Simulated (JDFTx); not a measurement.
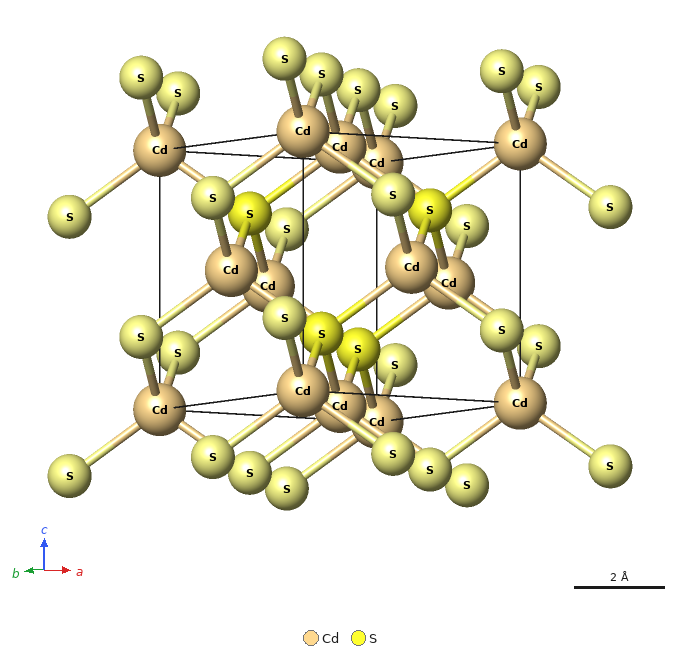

**Figure 1.** The structure as given in the input (ball-and-stick view of the cell 4 times as large as that of the calculation, set on its symmetry axes, seen at an oblique angle; neighbours outside the cell are drawn fainter).

**Electronic-structure run, with input and output: CdS**

- system: CdS (F-43m, 2 atoms in the cell)
- method: Kohn-Sham DFT of a periodic cell, SCAN, SG15-PBE-1.2, no spin polarisation (JDFTx 1.7.0 (patched build))

The structure derives from an entry of the Crystallography Open Database.

### Log
```
*************** JDFTx 1.7.0 (patched build) ***************

Input parsed successfully to the following command list (including defaults):
[... the input with its defaults ...]

---------- Initializing the Grid ----------
R =
[            0      5.51139      5.51139  ]
[      5.51139            0      5.51139  ]
[      5.51139      5.51139            0  ]
unit cell volume = 334.821
G =
[  -0.570019   0.570019   0.570019  ]
[   0.570019  -0.570019   0.570019  ]
[   0.570019   0.570019  -0.570019  ]
Minimum fftbox size, Smin = [  64  64  64  ]
Chosen fftbox size, S = [  64  64  64  ]

---------- Initializing tighter grid for wavefunction operations ----------
R =
[            0      5.51139      5.51139  ]
[      5.51139            0      5.51139  ]
[      5.51139      5.51139            0  ]
unit cell volume = 334.821
G =
[  -0.570019   0.570019   0.570019  ]
[   0.570019  -0.570019   0.570019  ]
[   0.570019   0.570019  -0.570019  ]
Minimum fftbox size, Smin = [  48  48  48  ]
Chosen fftbox size, S = [  48  48  48  ]

---------- Exchange Correlation functional ----------
Initialized LibXC exchange functional 'SCAN exchange of Sun, Ruzsinszky, and Perdew'
Initialized LibXC correlation functional 'SCAN correlation of Sun, Ruzsinszky, and Perdew'

---------- Setting up pseudopotentials ----------
Width of ionic core gaussian charges (only for fluid interactions / plotting) set to 0

Reading pseudopotential file 'pseudo/Cd.upf':
  'Cd' pseudopotential, 'PBE' functional
  Generated using ONCVPSP code by D. R. Hamann
  20 valence electrons, 0 orbitals, 6 projectors, 602 radial grid points, with lMax = 2
  Core radius for overlap checks: 2.66 bohrs.

Reading pseudopotential file 'pseudo/S.upf':
  'S' pseudopotential, 'PBE' functional
  Generated using ONCVPSP code by D. R. Hamann
  6 valence electrons, 0 orbitals, 4 projectors, 602 radial grid points, with lMax = 1
  Core radius for overlap checks: 1.63 bohrs.

Initialized 2 species with 2 total atoms.

Folded 50 k-points by 1x1x1 to 50 k-points.

---------- Setting up k-points, bands, fillings ----------
No reducable k-points.
Computing the number of bands and number of electrons
Calculating initial fillings.
nElectrons:  26.000000   nBands: 19   nStates: 50

----- Setting up reduced wavefunction bases (one per k-point) -----
average nbasis = 4046.460 , ideal nbasis = 4045.727

---------- Setting up ewald sum ----------
Optimum gaussian width for ewald sums = 2.503176 bohr.
Real space sum over 1331 unit cells with max indices [  5  5  5  ]
Reciprocal space sum over 2197 terms with max indices [  6  6  6  ]

---------- Allocating electronic variables ----------
Reading n from file 'run.n' ... done
Reading tau from file 'run.tau' ... done
Initializing wave functions:  (No orbitals for LCAO)  bandwidth-limited random numbers

----------- Band structure minimization -------------
Minimization will be done independently for each quantum number.

---- Minimization of quantum number:     0  [ +0.0000000 +0.0000000 +0.0000000 ]  0.040000000 ----
BandDavidson: Iter:   0  Eband: +0.410313600430463
BandDavidson: Iter:   1  Eband: +0.004192612245898  dEband: -4.061210e-01
BandDavidson: Iter:   2  Eband: -0.177559264500579  dEband: -1.817519e-01
BandDavidson: Iter:   3  Eband: -0.223284222659168  dEband: -4.572496e-02
[... 743 lines of inner loops ...]
BandDavidson: Iter:  10  Eband: -0.233356012716582  dEband: -2.404137e-06
BandDavidson: Iter:  11  Eband: -0.233356878622163  dEband: -8.659056e-07
BandDavidson: Converged (dEband<1.000000e-06)
	FillingsUpdate:  mu: +0.302653894  nElectrons: 26.000000

Dumping 'bands.eigStats' ...
	eMin: -3.553498 at state 23 ( [ +0.250000 +0.250000 +0.250000 ] spin 0 )
	HOMO: +0.276558 at state 20 ( [ +0.000000 +0.000000 +0.000000 ] spin 0 )
	mu  : +0.302654
	LUMO: +0.326265 at state 20 ( [ +0.000000 +0.000000 +0.000000 ] spin 0 )
	eMax: +0.786279 at state 9 ( [ +0.500000 +0.166667 -0.333333 ] spin 0 )
	HOMO-LUMO gap: +0.049707
	Optical gap  : +0.049707 at state 20 ( [ +0.000000 +0.000000 +0.000000 ] spin 0 )
Done!
```

This output came from the following input.

### Input file
```
include CdS.lattice
coords-type Lattice
include CdS.ionpos

ion-species pseudo/Cd.upf
ion-species pseudo/S.upf
elec-cutoff 40 320
elec-ex-corr mgga-x-scan mgga-c-scan
elec-smearing Fermi 0.0018374661
elec-n-bands 19
electronic-minimize nIterations 30 energyDiffThreshold 1e-06
davidson-band-ratio 1.3
forces-output-coords Cartesian
include path.kpoints
symmetries none
fix-electron-density run.$VAR

dump-name bands.$VAR
dump End Ecomponents EigStats BandEigs Kpoints Forces
```

### File CdS.lattice
```
lattice \
    0.0000000000     5.5113862425     5.5113862425 \
    5.5113862425     0.0000000000     5.5113862425 \
    5.5113862425     5.5113862425     0.0000000000
```

### File CdS.ionpos
```
ion Cd     0.0000000000     0.0000000000     0.0000000000 1
ion S      0.7500000000     0.7500000000     0.7500000000 1
```

### File path.kpoints
```
kpoint +0.0000000000 +0.0000000000 +0.0000000000 0.020000000000
kpoint +0.0714285714 +0.0000000000 +0.0714285714 0.020000000000
kpoint +0.1428571429 +0.0000000000 +0.1428571429 0.020000000000
kpoint +0.2142857143 +0.0000000000 +0.2142857143 0.020000000000
kpoint +0.2857142857 +0.0000000000 +0.2857142857 0.020000000000
kpoint +0.3571428571 +0.0000000000 +0.3571428571 0.020000000000
kpoint +0.4285714286 +0.0000000000 +0.4285714286 0.020000000000
kpoint +0.5000000000 +0.0000000000 +0.5000000000 0.020000000000
kpoint +0.5000000000 +0.0833333333 +0.5833333333 0.020000000000
kpoint +0.5000000000 +0.1666666667 +0.6666666667 0.020000000000
kpoint +0.5000000000 +0.2500000000 +0.7500000000 0.020000000000
kpoint +0.4375000000 +0.3125000000 +0.7500000000 0.020000000000
kpoint +0.3750000000 +0.3750000000 +0.7500000000 0.020000000000
kpoint +0.3281250000 +0.3281250000 +0.6562500000 0.020000000000
kpoint +0.2812500000 +0.2812500000 +0.5625000000 0.020000000000
kpoint +0.2343750000 +0.2343750000 +0.4687500000 0.020000000000
kpoint +0.1875000000 +0.1875000000 +0.3750000000 0.020000000000
kpoint +0.1406250000 +0.1406250000 +0.2812500000 0.020000000000
kpoint +0.0937500000 +0.0937500000 +0.1875000000 0.020000000000
kpoint +0.0468750000 +0.0468750000 +0.0937500000 0.020000000000
kpoint +0.0000000000 +0.0000000000 +0.0000000000 0.020000000000
kpoint +0.0833333333 +0.0833333333 +0.0833333333 0.020000000000
kpoint +0.1666666667 +0.1666666667 +0.1666666667 0.020000000000
kpoint +0.2500000000 +0.2500000000 +0.2500000000 0.020000000000
kpoint +0.3333333333 +0.3333333333 +0.3333333333 0.020000000000
kpoint +0.4166666667 +0.4166666667 +0.4166666667 0.020000000000
kpoint +0.5000000000 +0.5000000000 +0.5000000000 0.020000000000
kpoint +0.5250000000 +0.4500000000 +0.5250000000 0.020000000000
kpoint +0.5500000000 +0.4000000000 +0.5500000000 0.020000000000
kpoint +0.5750000000 +0.3500000000 +0.5750000000 0.020000000000
kpoint +0.6000000000 +0.3000000000 +0.6000000000 0.020000000000
kpoint +0.6250000000 +0.2500000000 +0.6250000000 0.020000000000
kpoint +0.5625000000 +0.2500000000 +0.6875000000 0.020000000000
kpoint +0.5000000000 +0.2500000000 +0.7500000000 0.020000000000
kpoint +0.5000000000 +0.2916666667 +0.7083333333 0.020000000000
kpoint +0.5000000000 +0.3333333333 +0.6666666667 0.020000000000
kpoint +0.5000000000 +0.3750000000 +0.6250000000 0.020000000000
kpoint +0.5000000000 +0.4166666667 +0.5833333333 0.020000000000
kpoint +0.5000000000 +0.4583333333 +0.5416666667 0.020000000000
kpoint +0.5000000000 +0.5000000000 +0.5000000000 0.020000000000
kpoint +0.4791666667 +0.4791666667 +0.5416666667 0.020000000000
kpoint +0.4583333333 +0.4583333333 +0.5833333333 0.020000000000
kpoint +0.4375000000 +0.4375000000 +0.6250000000 0.020000000000
kpoint +0.4166666667 +0.4166666667 +0.6666666667 0.020000000000
kpoint +0.3958333333 +0.3958333333 +0.7083333333 0.020000000000
kpoint +0.3750000000 +0.3750000000 +0.7500000000 0.020000000000
kpoint +0.6250000000 +0.2500000000 +0.6250000000 0.020000000000
kpoint +0.5833333333 +0.1666666667 +0.5833333333 0.020000000000
kpoint +0.5416666667 +0.0833333333 +0.5416666667 0.020000000000
kpoint +0.5000000000 +0.0000000000 +0.5000000000 0.020000000000
```

Launched with:
```bash
jdftx -c 1 -i bands.in -o bands.out
```

### Key numbers

- outcome: converged
- space group (tolerance 0.01 Å): F-43m (216)
- electrons treated: 26
- gap on the band path: 1.35 eV
- hardware: 1 thread of Arm Neoverse V2, 24 GiB of memory available, shared host
- wall time: 3.2 min
- peak memory: 0.13 GiB

### Remarks

Points of doubt noted for this run: coarse mesh; metagga forces on grid. The k-point mesh may be coarse for a cell of this size, so the results may not be converged.
